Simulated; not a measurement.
Input

```
crystal:
  lattice:
    - [4.1688380995, 0.0, 0.0]
    - [-2.0844190498, 3.6103196984, 0.0]
    - [0.0, 0.0, 6.77961741]
  atoms:
    - { symbol: Cd, position: [0.66666667, 0.33333333, 0.50022437] }
    - { symbol: Cd, position: [0.33333333, 0.66666667, 0.00022437] }
    - { symbol: S, position: [0.66666667, 0.33333333, 0.87677563] }
    - { symbol: S, position: [0.33333333, 0.66666667, 0.37677563] }
kpoints:
  mp_grid: { grid: [6, 6, 4] }
hamiltonian:
  xc: pbe
scf:
  occupations: { method: fermi_dirac, width: 0.02 }
relax:
  f_tol: 0.005
  cell: {}
output:
  write_density: true
  write_potential: true
  elf: true
  volumetric_format: npy
```

Launched as:

```sh
dft run input.yaml --threads 2 --pin off --max-ram 20275MiB --backend cpu --events-out ev --progress --plain --runs-dir out
```

Below, planes, directions and counts refer to the conventional cell (a = 4.20 Å, b = 4.20 Å, c = 6.83 Å, α = 90.00°, β = 90.00°, γ = 120.00°).

The fields are those of the relaxed geometry.

Space group P6₃mc; a cell that goes back to a database of computed crystals (as listed there, or changed since), not necessarily the ambient phase; started from the database structure prototype, which need not be the ambient phase.

All numbers below come from an electronic-structure code, DFT, PBE, plane waves, PAW.

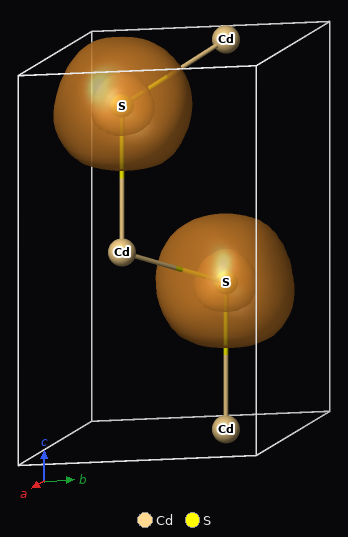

CdS. Isosurface of the ELF at 0.7 (orange), seen slightly off an axis. Only the valence region is drawn (cores and ρ < 0.01 e/Å³ removed). Sticks mark near contacts.

Question: Where are the electrons localised?

Answer: The surface consists of two regions wrapped around S (the valence shell of each), counted in one cell of 4 atoms. Any copies at cell faces, edges or corners count once.

Values along some short contacts:
Cd–S (2.57 Å): the ELF peaks at about 0.90 in the valence shell of S, 0.8 Å from its nucleus, and is about 0.35 at the midpoint.

Question: Does the calculation give a band gap?

Answer: It is gapped, with a Kohn–Sham gap of 1.1 eV on the k-point mesh, an upper bound to the gap of this method.

Run time: the PBE relaxation behind this (4 atoms in its input) took 5.1 s on 2 threads of AMD EPYC 7R13 (Zen 3), with a peak memory of 0.58 GiB. The host was shared, so the time is rough. The program was a development build.
